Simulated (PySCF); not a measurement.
PbTe: density-of-states run

System: PbTe (2 atoms in the cell).
Method: Kohn-Sham DFT of a periodic cell in Gaussian orbitals, PBE, DZVP-MOLOPT-SR/GTH-PBE, no spin polarisation (PySCF 2.14.0).

The structure derives from an entry of the Crystallography Open Database.

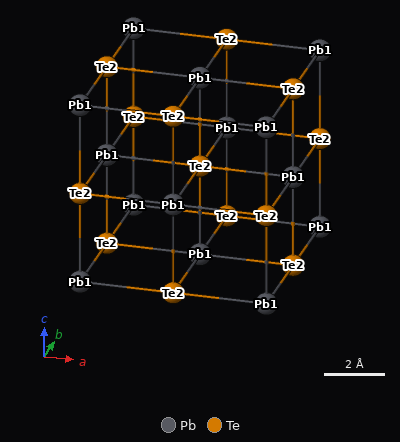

Fig. 1: The input geometry (ball-and-stick view of the cell 4 times as large as that of the calculation, set on its symmetry axes, seen at an oblique angle; atoms are numbered from 1 in the order of the input). An atom can appear more than once, as a periodic image.

### The input
```python
import json
import numpy as np
from pyscf.pbc import gto, scf, dft, df

cell = gto.Cell()
cell.basis = {'Pb': 'DZVP-MOLOPT-SR-GTH-q4', 'Te': 'DZVP-MOLOPT-SR-GTH-q6'}
cell.pseudo = {'Pb': 'GTH-PBE-q4', 'Te': 'GTH-PBE-q6'}
cell.fromfile('TePb.xyz')
cell.ke_cutoff = 58  # hartree
cell.exp_to_discard = 0.02
cell.precision = 1e-08
cell.space_group_symmetry = True
cell.symmorphic = False
cell.max_memory = 5040  # MB
cell.verbose = 4
cell.build()

res = {}
kpts = cell.make_kpts([6, 6, 6], space_group_symmetry=True, time_reversal_symmetry=True)
cell.space_group_symmetry = False  # the mesh holds the operations; no search on the supercells of the integral code
mf = dft.KRKS(cell, kpts, xc='pbe')
mf = mf.multigrid_numint()
mf = mf.smearing(sigma=0.00183747, method='fermi')  # hartree
mf.conv_tol = 1e-07
mf.max_cycle = 60

mf.kernel()
res.update(converged=bool(mf.converged), e_tot=mf.e_tot, nelec=cell.nelectron, nao=cell.nao, mesh=list(map(int, cell.mesh)), a=cell.lattice_vectors().tolist(), coords=cell.atom_coords().tolist(),
           mo_energy=[np.real(x).tolist() for x in mf.mo_energy], mo_occ=[np.real(x).tolist() for x in mf.mo_occ])
res.update(e_free=mf.e_free, e_zero=mf.e_zero)
res.update(kpts=kpts.kpts_scaled_ibz.tolist(), weights=kpts.weights_ibz.tolist())
res['parts'] = {k: float(np.real(v)) for k, v in mf.scf_summary.items() if np.isscalar(v)}
json.dump(res, open('results.json', 'w'))
if not mf.converged:
    raise SystemExit('SCF not converged')

print('levels (eV)')
for i, kp in enumerate(res['kpts'][:40]):
    print('k %7.4f %7.4f %7.4f  ' % tuple(kp), ' '.join('%.3f' % (x * 27.211386) for x in res['mo_energy'][i][:10]))

mf = mf.to_khf()  # unfold to the whole mesh
kpts = mf.kpts
# Mulliken populations
dm, s = np.asarray(mf.make_rdm1()), np.asarray(mf.get_ovlp())
sites = cell.aoslice_by_atom()[:, 2:]
tot = np.einsum('kij,kji->i', dm, s).real / len(kpts)
res['mulliken'] = [cell.atom_charge(i) - tot[a0:a1].sum() for i, (a0, a1) in enumerate(sites)]
print('Mulliken charges', np.round(res['mulliken'], 5))

# density of states, Gaussians of 0.15 eV
e = np.asarray(mf.mo_energy).real.reshape(1, -1) * 27.211386
ef = mf.get_fermi()
ef = np.max(ef) * 27.211386
x = np.arange(-15, 10.01, 0.1) + round(ef, 1)
dos = np.exp(-((x[:, None, None] - e) / 0.15) ** 2 / 2).sum(-1).T / (0.15 * np.sqrt(2 * np.pi) * len(kpts)) * 2
res.update(dos_e=x.tolist(), dos=dos.tolist())
for a, b in zip(x[::5], dos.T[::5]):
    print('%8.2f' % a, ' '.join('%9.4f' % y for y in b))
res['done'] = True
json.dump(res, open('results.json', 'w'))
```

### File TePb.xyz
```
2
Lattice="0.0000000000 3.2310000000 3.2310000000 3.2310000000 0.0000000000 3.2310000000 3.2310000000 3.2310000000 0.0000000000" Properties=species:S:1:pos:R:3 pbc="T T T"
Pb     0.0000000000      0.0000000000      0.0000000000
Te     3.2310000000      3.2310000000      3.2310000000
```

Machine: 4 threads of Arm Neoverse V1, 24 GiB of memory available, shared host.

Run as:
```bash
OMP_NUM_THREADS=4 python -u run.py > log
```

### The program's output
```
Discarded 0 diffused primitive functions, 0 contracted functions
time reversal: False
k-points in IBZ                         weights
  0:  0.000000,  0.000000,  0.000000    1/216
  1:  0.500000,  0.500000,  0.000000    3/216
  2:  0.500000,  0.500000,  0.500000    4/216
  3:  0.666667,  0.666667, -0.000000    6/216
  4:  0.666667,  0.666667,  0.333333    12/216
  5:  0.666667,  0.666667,  0.666667    8/216
  6:  0.833333,  0.500000,  0.333333    12/216
  7:  0.833333,  0.500000,  0.500000    24/216
  8:  0.833333,  0.666667,  0.333333    24/216
  9:  0.833333,  0.666667,  0.500000    24/216
 10:  0.833333,  0.833333,  0.000000    6/216
 11:  0.833333,  0.833333,  0.166667    24/216
 12:  0.833333,  0.833333,  0.333333    24/216
 13:  0.833333,  0.833333,  0.500000    24/216
 14:  0.833333,  0.833333,  0.666667    12/216
 15:  0.833333,  0.833333,  0.833333    8/216

******** <class 'pyscf.pbc.scf.smearing.SmearingKsymAdaptedKRKS'> ********
method = SmearingKsymAdaptedKRKS
initial guess = minao
damping factor = 0
level_shift factor = 0
DIIS = <class 'pyscf.scf.diis.CDIIS'>
diis_start_cycle = 1
diis_space = 8
diis_damp = 0
SCF conv_tol = 1e-07
SCF conv_tol_grad = None
SCF max_cycles = 60
direct_scf = True
direct_scf_tol = 1e-13

******** PBC SCF flags ********
N kpts (BZ) = 216
N kpts (IBZ) = 16
Exchange divergence treatment (exxdiv) = ewald
    madelung (= occupied orbital energy shift) = 0.06257620253875378
    Total energy shift due to Ewald probe charge = -1/2 * Nelec*madelung = -0.312881012694
DF object = <pyscf.pbc.df.fft.FFTDF object>
XC functionals = pbe
small_rho_cutoff = 0
Uniform grid, mesh = [31 31 31]
Set gradient conv threshold to 0.000316228
nelec by numeric integration = 10.000000000000002
init E= -11.6397464186954
    sigma = 0.00183747  Optimized mu = 0.206212191111  entropy = 0.000335569091671
nelec by numeric integration = 10.000000000000002
    Total E(T) = -11.7618911390289  Free energy = -11.761891755627  E0 = -11.7618914473279
cycle= 1 E= -11.7618911390289  delta_E= -0.122  |g|= 0.253  |ddm|= 8.84
    sigma = 0.00183747  Optimized mu = 0.200861001492  entropy = 0.0017780272821
nelec by numeric integration = 10.000000000000002
    Total E(T) = -11.7604105692655  Free energy = -11.7604138363373  E0 = -11.7604122028014
cycle= 2 E= -11.7604105692655  delta_E= 0.00148  |g|= 0.292  |ddm|= 1.87
    sigma = 0.00183747  Optimized mu = 0.198044229953  entropy = 0.000471820562063
nelec by numeric integration = 10.000000000000004
    Total E(T) = -11.7650160207193  Free energy = -11.7650168876754  E0 = -11.7650164541973
cycle= 3 E= -11.7650160207193  delta_E= -0.00461  |g|= 0.00585  |ddm|= 1.02
    sigma = 0.00183747  Optimized mu = 0.198435357855  entropy = 0.000489483600205
nelec by numeric integration = 10.000000000000002
    Total E(T) = -11.7650182496971  Free energy = -11.7650191491086  E0 = -11.7650186994028
cycle= 4 E= -11.7650182496971  delta_E= -2.23e-06  |g|= 0.000445  |ddm|= 0.0281
    sigma = 0.00183747  Optimized mu = 0.198428158204  entropy = 0.000490197054585
nelec by numeric integration = 10.000000000000009
    Total E(T) = -11.7650182586522  Free energy = -11.7650191593746  E0 = -11.7650187090134
cycle= 5 E= -11.7650182586522  delta_E= -8.96e-09  |g|= 1.5e-06  |ddm|= 0.00152
    sigma = 0.00183747  Optimized mu = 0.198428206667  entropy = 0.000490205481387
nelec by numeric integration = 9.999999999999998
    Total E(T) = -11.7650182586367  Free energy = -11.7650191593746  E0 = -11.7650187090056
Extra cycle  E= -11.7650182586367  delta_E= 1.55e-11  |g|= 1.89e-06  |ddm|= 1.17e-05
converged SCF energy = -11.7650182586367
levels (eV)
k  0.0000  0.0000  0.0000   -6.934 -0.572 3.735 3.735 3.735 9.219 9.219 9.219 10.996 10.996
k  0.5000  0.5000  0.0000   -5.349 -2.297 0.492 2.234 2.234 8.349 10.646 10.646 11.829 15.348
k  0.5000  0.5000  0.5000   -5.494 -3.582 4.103 4.103 5.040 5.756 6.246 6.246 14.259 16.396
k  0.6667  0.6667 -0.0000   -5.859 -2.165 2.093 2.543 2.543 8.776 9.312 10.073 10.073 14.696
k  0.6667  0.6667  0.3333   -5.256 -3.161 1.158 3.070 3.354 8.002 8.011 10.702 11.638 14.269
k  0.6667  0.6667  0.6667   -6.060 -2.700 3.954 3.954 4.638 6.522 6.839 6.839 12.708 13.508
k  0.8333  0.5000  0.3333   -5.217 -2.825 0.827 1.663 3.765 7.826 9.563 11.205 11.241 14.208
k  0.8333  0.5000  0.5000   -5.406 -2.670 1.107 2.530 2.650 8.919 9.459 9.870 10.728 16.476
k  0.8333  0.6667  0.3333   -5.255 -3.166 1.672 1.788 4.608 6.487 9.662 9.983 12.244 12.552
k  0.8333  0.6667  0.5000   -5.626 -2.784 1.984 2.385 4.048 7.201 8.795 9.669 10.989 15.055
k  0.8333  0.8333  0.0000   -6.632 -1.338 3.277 3.277 4.704 6.752 9.336 9.336 10.015 12.661
k  0.8333  0.8333  0.1667   -6.136 -2.258 3.092 3.152 3.810 7.235 8.560 8.633 10.251 14.372
k  0.8333  0.8333  0.3333   -5.478 -3.297 2.657 3.351 3.730 7.258 7.455 8.310 11.980 15.326
k  0.8333  0.8333  0.5000   -5.660 -3.086 2.330 3.957 4.469 6.491 6.634 9.063 12.752 13.592
k  0.8333  0.8333  0.6667   -6.336 -2.044 2.767 4.244 4.839 6.522 6.805 9.340 11.657 11.912
k  0.8333  0.8333  0.8333   -6.706 -1.295 3.785 3.785 4.090 8.012 8.190 8.190 11.395 11.646
Mulliken charges [ 0.25721 -0.25721]
  -10.00    0.0000
   -9.50    0.0000
   -9.00    0.0000
   -8.50    0.0000
   -8.00    0.0000
   -7.50    0.0000
   -7.00    0.0585
   -6.50    0.3738
   -6.00    0.7660
   -5.50    2.2562
   -5.00    0.3367
   -4.50    0.0000
   -4.00    0.0020
   -3.50    0.4077
   -3.00    1.5081
   -2.50    0.7259
   -2.00    0.5086
   -1.50    0.1608
   -1.00    0.0403
   -0.50    0.0220
   -0.00    0.0004
    0.50    0.1015
    1.00    0.7799
    1.50    0.6068
    2.00    1.1252
    2.50    2.4137
    3.00    1.3946
    3.50    1.1145
    4.00    2.5336
    4.50    1.3321
    5.00    0.3139
    5.50    0.0239
    6.00    0.0846
    6.50    2.2132
    7.00    0.9788
    7.50    0.9611
    8.00    1.1893
    8.50    1.4285
    9.00    1.4668
    9.50    1.9348
   10.00    1.6508
   10.50    0.5571
   11.00    1.0321
   11.50    0.8906
   12.00    1.0939
   12.50    1.0803
   13.00    0.2224
   13.50    0.9761
   14.00    0.4864
   14.50    1.4343
   15.00    1.7453
```

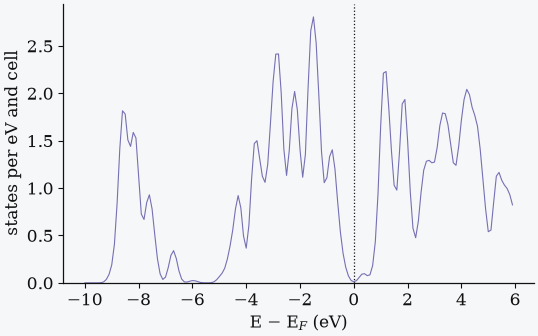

Fig. 2: Density of states from the levels on the mesh of the run, whose fine structure reflects that mesh, with energies from the Fermi level of the run. At the top of the window the curve may fall because the computed bands end.

### Results in brief

```csv
quantity,value
outcome,converged
space group (tolerance 0.01 Å),Fm-3m (225)
electrons treated,10
free energy,−320.1425 eV
total energy,−320.1425 eV
Fermi energy,5.400 eV
gap on the k-point mesh,0.72 eV
wall time,33 s (CPU time 1.8 min)
peak memory,2.6 GiB
```

### Notes

Spin–orbit coupling is left out, which matters for Pb.
